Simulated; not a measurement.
RuSi16H16C16O8: single-point calculation (part 2 of 3)

The same run, continued: RuSi16H16C16O8 (slab, 57 atoms in the cell); DFT PBE+D3(BJ), scalar-relativistic, plane waves, PAW, no spin polarisation; cutoff 420 eV, 3×2×1 k-mesh, Gaussian smearing of 0.05 eV. The structure derives from an entry of the Crystallography Open Database. It belongs to a series of runs on one base structure; here: the whole at its places in the relaxed adsorbed structure.

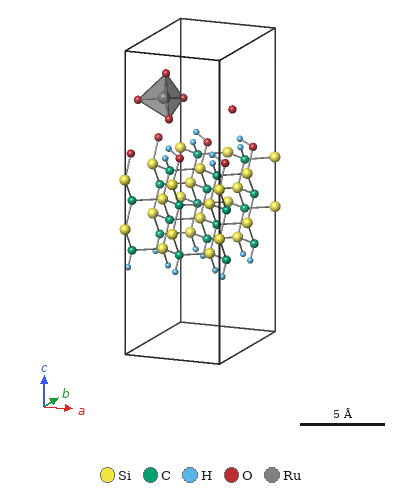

**Figure 1.** The structure as given in the input (polyhedral view of the cell of the calculation, with the vacuum cut short, seen slightly off an axis; polyhedra are completed across the faces of the cell). An atom can appear more than once, as a periodic image.

The program's output, continued:
```
SCF iter   1: F=—  HF=-24873.435592 eV  |F-HF|=—  |Δ(HF+E_count)|=         —  Δρ=6.21e-3  dr2=1.41e0  ethr=1.77e-3  p=-0.742 e·Å  D=-9.12e-2 V/Å  ΔV_dip=2.51 eV  dr2_dipole=2.40e-1  V_vac-E_F(+/−)=6.25/3.74 eV  ⟨swp⟩=7.5  Hψ=3424  notcnv=0  defer=112
efield: sawtooth ramp at fractional position 0.9832 (placed from the atoms, in the widest stretch of the axis that holds none; the zero of the levels goes with the place), width 0.0400; the density the first Hamiltonian is built on has a dipole p = -0.742 e·Å; the dipole correction subtracts the counter field D = -9.12e-2 V/Å, which shifts the + side's vacuum level by +2.51 eV against the − side's; the planar-averaged density in the ramp window peaks in size at 6.3e-6 e/Å³
preconditioner: auto → Resta (q_TF=auto, 1.969 Å⁻¹)  ε∞=2.2  [insulator: Δε(μ)=1.666 eV  Ē_g=12.529 eV  σ=0.050 eV  W_gap=1.00  n_scr=182 (ndim 8)  ℏωp=13.7 eV  f_vac=0.598  D(μ)=0.00/eV (n_scr^D=0)  ε∞_Penn≈2.2  vacuum switching on, ρ_ref=1.1e-2 e/Å³]
SCF iter   2: F=—  HF=-24873.192367 eV  |F-HF|=—  |Δ(HF+E_count)|=   2.43e-1  Δρ=9.40e-3  dr2=2.53e0  ethr=6.78e-4  p=-0.217 e·Å  D=-2.67e-2 V/Å  ΔV_dip=0.73 eV  dr2_dipole=1.88e-1  V_vac-E_F(+/−)=6.05/5.31 eV  ⟨swp⟩=4.0  Hψ=1201  notcnv=0  defer=202
preconditioner: auto → LDOS  [insulator: Δε(μ)=0.417 eV  Ē_g=12.628 eV  σ=0.050 eV  W_gap=0.86  n_scr=182 (ndim 8)  ℏωp=13.7 eV  f_vac=0.598  D(μ)=16.62/eV (n_scr^D=80)  ε∞_Penn≈2.2  β→1.0]
SCF iter   3: F=—  HF=-24873.097779 eV  |F-HF|=—  |Δ(HF+E_count)|=   9.46e-2  Δρ=3.13e-3  dr2=5.60e-1  ethr=6.78e-4  p=-0.396 e·Å  D=-4.87e-2 V/Å  ΔV_dip=1.34 eV  dr2_dipole=1.19e-1  V_vac-E_F(+/−)=6.15/4.81 eV  ⟨swp⟩=2.5  Hψ=870  notcnv=0  defer=190
SCF iter   4: F=—  HF=-24872.997876 eV  |F-HF|=—  |Δ(HF+E_count)|=   9.99e-2  Δρ=2.29e-3  dr2=2.63e-1  ethr=2.69e-4  p=-0.297 e·Å  D=-3.65e-2 V/Å  ΔV_dip=1.00 eV  dr2_dipole=5.32e-2  V_vac-E_F(+/−)=5.87/4.87 eV  ⟨swp⟩=2.0  Hψ=711  notcnv=0  defer=190
SCF iter   5: F=—  HF=-24873.016284 eV  |F-HF|=—  |Δ(HF+E_count)|=   1.84e-2  Δρ=2.67e-3  dr2=5.87e-1  ethr=1.26e-4  p=-0.158 e·Å  D=-1.94e-2 V/Å  ΔV_dip=0.53 eV  dr2_dipole=1.41e-1  V_vac-E_F(+/−)=5.80/5.27 eV  ⟨swp⟩=2.0  Hψ=846  notcnv=0  defer=190  recentre
SCF iter   6: F=—  HF=-24872.973550 eV  |F-HF|=—  |Δ(HF+E_count)|=   4.27e-2  Δρ=1.45e-3  dr2=1.60e-1  ethr=1.26e-4  p=-0.249 e·Å  D=-3.06e-2 V/Å  ΔV_dip=0.84 eV  dr2_dipole=3.73e-2  V_vac-E_F(+/−)=5.84/5.00 eV  ⟨swp⟩=2.0  Hψ=669  notcnv=0  defer=190
SCF iter   7: F=—  HF=-24872.956536 eV  |F-HF|=—  |Δ(HF+E_count)|=   1.70e-2  Δρ=3.79e-4  dr2=8.62e-3  ethr=7.67e-5  p=-0.211 e·Å  D=-2.59e-2 V/Å  ΔV_dip=0.71 eV  dr2_dipole=2.12e-3  V_vac-E_F(+/−)=5.79/5.08 eV  ⟨swp⟩=1.0  Hψ=670  notcnv=0  defer=190
SCF iter   8: F=—  HF=-24872.956940 eV  |F-HF|=—  |Δ(HF+E_count)|=   4.04e-4  Δρ=5.59e-4  dr2=2.50e-2  ethr=4.15e-6  p=-0.201 e·Å  D=-2.47e-2 V/Å  ΔV_dip=0.68 eV  dr2_dipole=8.12e-3  V_vac-E_F(+/−)=5.78/5.10 eV  ⟨swp⟩=2.0  Hψ=518  notcnv=0  defer=190
SCF iter   9: F=—  HF=-24872.959887 eV  |F-HF|=—  |Δ(HF+E_count)|=   2.95e-3  Δρ=9.23e-4  dr2=8.15e-2  ethr=4.15e-6  p=-0.223 e·Å  D=-2.75e-2 V/Å  ΔV_dip=0.76 eV  dr2_dipole=2.61e-2  V_vac-E_F(+/−)=5.80/5.04 eV  ⟨swp⟩=1.2  Hψ=464  notcnv=0  defer=190  recentre
SCF iter  10: F=—  HF=-24872.956706 eV  |F-HF|=—  |Δ(HF+E_count)|=   3.18e-3  Δρ=1.75e-4  dr2=2.11e-3  ethr=4.15e-6  p=-0.205 e·Å  D=-2.52e-2 V/Å  ΔV_dip=0.69 eV  dr2_dipole=6.06e-4  V_vac-E_F(+/−)=5.78/5.09 eV  ⟨swp⟩=1.5  Hψ=537  notcnv=0  defer=190
SCF iter  11: F=—  HF=-24872.956697 eV  |F-HF|=—  |Δ(HF+E_count)|=   8.73e-6  Δρ=7.17e-5  dr2=2.15e-4  ethr=1.01e-6  p=-0.206 e·Å  D=-2.54e-2 V/Å  ΔV_dip=0.70 eV  dr2_dipole=5.18e-5  V_vac-E_F(+/−)=5.78/5.09 eV  ⟨swp⟩=1.0  Hψ=599  notcnv=0  defer=190
SCF iter  12: F=—  HF=-24872.956743 eV  |F-HF|=—  |Δ(HF+E_count)|=   4.64e-5  Δρ=5.67e-5  dr2=2.58e-4  ethr=1.04e-7  p=-0.206 e·Å  D=-2.53e-2 V/Å  ΔV_dip=0.70 eV  dr2_dipole=8.12e-5  V_vac-E_F(+/−)=5.78/5.09 eV  ⟨swp⟩=2.0  Hψ=682  notcnv=0  defer=190
SCF iter  13: F=—  HF=-24872.956754 eV  |F-HF|=—  |Δ(HF+E_count)|=   1.03e-5  Δρ=3.06e-5  dr2=8.08e-5  ethr=1.04e-7  p=-0.207 e·Å  D=-2.55e-2 V/Å  ΔV_dip=0.70 eV  dr2_dipole=2.67e-5  V_vac-E_F(+/−)=5.78/5.08 eV  ⟨swp⟩=1.0  Hψ=454  notcnv=0  defer=190
SCF iter  14: F=—  HF=-24872.956965 eV  |F-HF|=—  |Δ(HF+E_count)|=   2.12e-4  Δρ=4.98e-6  dr2=6.85e-7  ethr=3.88e-8  p=-0.207 e·Å  D=-2.54e-2 V/Å  ΔV_dip=0.70 eV  dr2_dipole=6.10e-8  V_vac-E_F(+/−)=5.78/5.08 eV  ⟨swp⟩=1.2  Hψ=457  notcnv=0  defer=190
SCF iter  15: F=—  HF=-24872.956966 eV  |F-HF|=—  |Δ(HF+E_count)|=   6.64e-7  Δρ=3.39e-6  dr2=5.93e-7  ethr=3.29e-10  p=-0.207 e·Å  D=-2.54e-2 V/Å  ΔV_dip=0.70 eV  dr2_dipole=1.63e-7  V_vac-E_F(+/−)=5.78/5.08 eV  ⟨swp⟩=2.0  Hψ=832  notcnv=0  defer=190
SCF iter  16: F=-24872.956967 eV  HF=-24872.956966 eV  |F-HF|=4.05e-7  |Δ(HF+E_count)|=   3.01e-7  Δρ=1.56e-6  dr2=5.23e-8  ethr=4.81e-11  p=-0.207 e·Å  D=-2.54e-2 V/Å  ΔV_dip=0.70 eV  dr2_dipole=3.67e-9  V_vac-E_F(+/−)=5.78/5.08 eV  ⟨swp⟩=25.5  Hψ=4883  notcnv=0
SCF 1 converged in 16 iterations: F = -24872.956967 eV  dr2 = 5.23e-8
  greatest PAW one-centre occupation: 0.997 electrons in one spin orbital (limit 2), on the Ru atom at site 52 (counted from 0), in its partial waves of l = 0
SCF converged after 16 iterations
Free energy (F): -24872.956967 eV
Harris-Foulkes:  -24872.956966 eV  (|F-HF|=4.05e-7)
Internal energy: -24872.943406 eV  (E = F + TS)
E sigma→0 (E₀):  -24872.950186 eV
Entropy (-TS):   -0.013561 eV (-0.238 meV/atom)
Fermi energy:    -1.117954 eV
Dipole field:    D = -0.025393 V/Å  (p = -0.206512 e·Å, saw-weighted, corrected)
Work function:   Φ+ = 5.7833 eV   Φ− = 5.0846 eV
Levels:          The Fermi level and band energies are counted from a zero that moves with the ramp; work functions are not
--- Per-component energies (eV) ---
  E_band       = -2008.363263
  E_kinetic    = 4291.590766
  E_local      = -133553.506421  (includes V_loc(G=0)·N_el)
  E_nonlocal   = 1581.916748
  E_hartree    = 64623.724050
  E_xc         = -2601.068920
  E_vxc        = -2910.903999  (∫ρ·V_xc dr)
  E_paw        = -14524.980674  (= ΣΔE_a)
  E_vpaw       = -661.521894  (= ΣTr[D̂ρ^β])
  E_aug_tail   = -0.000849  (compensation charges beyond the density's cutoff)
  E_efield     = 0.002622  (sawtooth field / dipole correction)
  E_vefield    = -3.383381  (∫n·V_field dr)
  E_ewald      = 55318.120841
  E_disp       = -8.741568  (pairwise vdW)
  E_smearing   = -0.013561  (= −TS)
  E_closure    = -0.000000  (closes the sum)
  Σ components = -24872.956967   (vs F -24872.956967, Δ=0.00e0)
--- Forces (eV/Å), atoms counted from 1 ---
  atom   1  Si    -0.00185277    -0.35577750    -0.05238570
  atom   2  Si    -0.00247157    -0.35603956    -0.05463426
  atom   3  Si     0.00116504    -0.34208503    -0.07234355
  atom   4  Si     0.00214542    -0.34264689    -0.07153271
  atom   5  C      0.00294523     0.48710365     0.27163814
  atom   6  C      0.00255777     0.48609962     0.26953352
  atom   7  C     -0.00214374     0.48220226     0.26088596
  atom   8  C     -0.00180948     0.48101784     0.26221252
  atom   9  Si    -0.01858999    -0.03068682     0.00991358
  atom  10  Si    -0.02135568    -0.03049953     0.02412569
  atom  11  Si     0.01791100    -0.02839434    -0.01371218
  atom  12  Si     0.01964141    -0.01934623     0.00783615
  atom  13  C     -0.00365841    -0.10238171    -0.23987940
  atom  14  C     -0.00668998    -0.10940753    -0.22237153
  atom  15  C      0.00472284    -0.10478672    -0.18652526
  atom  16  C      0.00840156    -0.10478794    -0.18643096
  atom  17  Si     0.00055393    -0.00113904    -0.00115527
  atom  18  Si     0.00292804     0.00342509     0.00304029
  atom  19  Si     0.00139334    -0.00256120    -0.00096716
  atom  20  Si     0.00001407    -0.00017858    -0.00151508
  atom  21  C     -0.00003107    -0.00334184     0.00000806
  atom  22  C     -0.00134781     0.00251656    -0.00080461
  atom  23  C     -0.00196739    -0.00162244     0.00011791
  atom  24  C     -0.00179737    -0.00065858    -0.00155058
  atom  25  Si    -0.00681733    -0.00018444    -0.00009811
  atom  26  Si    -0.00528956     0.00102872     0.00013818
  atom  27  Si     0.00692402     0.00733473     0.00702471
  atom  28  Si    -0.00589090     0.00279211    -0.00322259
  atom  29  C      0.00279416    -0.00164418     0.00269147
  atom  30  C      0.00576356    -0.00027802     0.00296753
  atom  31  C      0.00766305     0.00321041     0.00075187
  atom  32  C      0.00468717    -0.00266541    -0.00110639
  atom  33  H      0.00005361     0.00007530     0.00001847
  atom  34  H      0.00002127     0.00008919    -0.00006567
  atom  35  H     -0.00002995     0.00007108    -0.00016339
  atom  36  H     -0.00001624     0.00006504     0.00008253
  atom  37  H      0.00002310    -0.00010892    -0.00024562
  atom  38  H     -0.00002758     0.00007494    -0.00036255
  atom  39  H     -0.00014351    -0.00016906    -0.00007662
  atom  40  H     -0.00004800    -0.00001424    -0.00028694
  atom  41  O      0.00284275     0.00259752     0.00683918
  atom  42  O     -0.00686221    -0.00392121    -0.00520996
  atom  43  O     -0.01094286    -0.01965025    -0.02193768
  atom  44  O      0.01274520    -0.00159274     0.01001800
  atom  45  H      0.00066695    -0.00307990    -0.00641403
  atom  46  H      0.00135553     0.00309323     0.00260169
  atom  47  H      0.00316786     0.01164571     0.01418234
  atom  48  H     -0.01106241    -0.00165126    -0.00379527
  atom  49  H     -0.00126360     0.00015363    -0.00174495
  atom  50  H     -0.00221966    -0.00030302    -0.00012580
  atom  51  H     -0.00226460     0.00010774    -0.00167225
  atom  52  H     -0.00146264    -0.00061876    -0.00048973
  atom  53  Ru    -0.00879553    -0.01680067    -0.01764744
  atom  54  O     -0.00223413    -0.00633326     0.00211110
  atom  55  O      0.03009987     0.00076019     0.00055828
  atom  56  O     -0.00032088    -0.00206540    -0.01139184
  atom  57  O     -0.01372642     0.02191587     0.02245592
  max |Σ_I F_I| component: 1.12e-4 eV/Å
--- Band table (eV) ---
  k-point 0: bands = ["-78.2848", "-48.3448", "-48.3348", "-48.3307", "-21.0344", "-20.9505", "-20.6755", "-20.5926", "-20.3637", "-20.1086", "-20.0932", "-20.0632", "-15.9716", "-14.5451", "-14.5289", "-14.4650", "-13.5401", "-13.4801", "-13.1527", "-13.0683", "-12.7867", "-12.6928", "-12.6324", "-12.2232", "-12.1183", "-11.8925", "-11.8452", "-11.6200", "-9.6897", "-9.4696", "-9.3171", "-9.1562", "-9.1207", "-9.0201", "-8.9630", "-8.5655", "-8.5087", "-8.4735", "-8.4207", "-8.4034", "-8.3974", "-8.3423", "-8.2886", "-7.9865", "-7.8995", "-7.7017", "-7.3197", "-7.2952", "-7.2175", "-7.1076", "-7.0069", "-6.5108", "-6.3984", "-6.3238", "-5.9141", "-5.8423", "-5.6107", "-5.5339", "-5.4463", "-5.3307", "-5.3070", "-5.1547", "-5.1063", "-5.0257", "-4.9693", "-4.9456", "-4.9369", "-4.9086", "-4.7883", "-4.6587", "-4.5253", "-4.4294", "-4.3261", "-4.3015", "-4.2232", "-4.2126", "-4.1892", "-4.1665", "-4.1509", "-4.0533", "-3.9667", "-3.8274", "-3.8083", "-3.7727", "-3.3814", "-3.3485", "-3.2997", "-3.0966", "-3.0677", "-2.9926", "-2.8923", "-2.7396", "-2.7116", "-2.6734", "-2.6667", "-2.4946", "-2.3171", "-2.2764", "-2.2093", "-2.1870", "-2.1126", "-1.7307", "-1.6162", "-1.1314", "-1.0406", "-1.0278", "0.9184", "0.9528", "1.0210", "1.3127", "1.3776", "1.7046", "2.9491", "3.1636", "3.3709", "3.5088", "3.5618", "3.5703", "4.0024", "4.1100", "4.1354", "4.2258", "4.2329", "4.3413", "4.3782", "4.4628", "4.5061", "4.5434", "4.7467", "4.8287", "4.8668", "4.9119", "4.9451", "5.1281", "5.1682", "5.2603", "5.3032", "5.4176", "5.6873", "5.7506", "5.7677", "5.8058", "5.8625", "5.9243", "6.1134", "6.1350", "6.1771", "6.2582", "6.2864", "6.3351", "6.3944", "6.5628", "6.6570", "6.6919", "6.7028", "6.7470", "6.8498", "6.8996", "6.9073", "6.9175", "7.0563"]
  k-point 1: bands = ["-78.2848", "-48.3448", "-48.3348", "-48.3307", "-21.0306", "-20.9546", "-20.6751", "-20.5931", "-20.3635", "-20.1087", "-20.0932", "-20.0632", "-15.5925", "-15.5859", "-14.2807", "-14.2704", "-12.9535", "-12.9429", "-12.9339", "-12.9270", "-12.8748", "-12.8671", "-12.7824", "-12.7788", "-12.0791", "-12.0686", "-11.9984", "-11.9888", "-9.5430", "-9.4910", "-9.2071", "-9.1677", "-8.5700", "-8.5093", "-8.4388", "-8.4364", "-8.4219", "-8.4183", "-8.3999", "-8.3555", "-8.3475", "-8.3456", "-8.3417", "-8.3112", "-8.3041", "-8.2659", "-8.2269", "-7.6849", "-7.6520", "-6.7393", "-6.7266", "-6.1641", "-6.1532", "-5.9535", "-5.9223", "-5.9104", "-5.8901", "-5.8630", "-5.4301", "-5.3940", "-5.3924", "-5.3683", "-5.0217", "-5.0118", "-4.9393", "-4.9307", "-4.9194", "-4.7423", "-4.7127", "-4.6625", "-4.5923", "-4.2875", "-4.2544", "-4.2167", "-4.2017", "-4.1273", "-4.1139", "-4.0863", "-3.8513", "-3.8292", "-3.7850", "-3.7666", "-3.6341", "-3.6280", "-3.5087", "-3.4992", "-3.3987", "-3.3932", "-3.2806", "-3.2727", "-2.9733", "-2.9623", "-2.8617", "-2.8259", "-2.5561", "-2.5465", "-2.2470", "-2.2449", "-1.9136", "-1.9079", "-1.7709", "-1.7616", "-1.6680", "-1.6653", "-1.0398", "-1.0275", "0.9150", "0.9502", "1.0211", "1.9908", "1.9961", "2.5099", "2.5141", "2.5295", "2.5345", "3.3721", "3.3940", "3.5211", "3.5337", "3.5440", "3.6797", "3.9156", "4.0057", "4.2528", "4.2689", "4.4497", "4.4878", "4.6802", "4.7237", "4.8036", "4.9046", "5.2044", "5.2252", "5.2884", "5.3032", "5.3230", "5.3465", "5.4089", "5.4251", "5.7501", "5.8287", "5.8896", "5.9008", "5.9520", "5.9730", "5.9805", "5.9909", "6.2915", "6.3271", "6.4851", "6.4953", "6.6334", "6.6792", "6.7196", "6.7653", "6.9319", "6.9345", "7.0074", "7.0095", "7.0807", "7.1188"]
```

The PBE+D3(BJ) single point behind this (57 atoms in its input) took 42 s on 4 threads of Intel Xeon Platinum 8259CL (Skylake/Cascade Lake), with a peak memory of 3.8 GiB. The command was `dft run input.yaml --threads 4 --pin off --max-ram 10240MiB --backend cpu --events-out ev --progress --plain --runs-dir out`. The host was shared, so the time is rough. The program was a development build.
